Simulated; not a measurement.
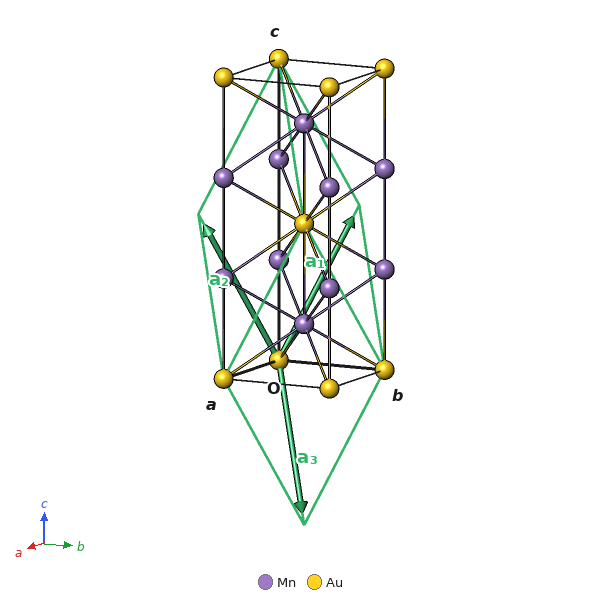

The conventional cell (thin) and a primitive cell (coloured, vectors a₁, a₂, a₃). Crystal: Mn₂Au, a calculation's input that goes back to an entry of the Crystallography Open Database (an earlier step may have relaxed or displaced it). Symmetry computed with spglib at a tolerance of 0.002 Å; standard conventional cell.

a = 3.328 Å, b = 3.328 Å, c = 8.539 Å, α = 90.00°, β = 90.00°, γ = 90.00°.

> What is the centring, and how are the primitive vectors built?

I, body-centred tetragonal, with lattice points at (0, 0, 0), (1/2, 1/2, 1/2). a₁ = −1/2 a + 1/2 b + 1/2 c; a₂ = 1/2 a − 1/2 b + 1/2 c; a₃ = 1/2 a + 1/2 b − 1/2 c.

> Give the primitive cell's size and content.

Edges 4.875, 4.875, 4.875 Å; angles 140.08°, 140.08°, 57.73°; volume 47.29 Å³, 1/2 of the conventional cell; 3 of its 6 atoms.

Time and hardware: the calculation behind this (3 atoms in its input) lasted 1.6 s of wall time on one thread (processor not recorded). The program was a development build.
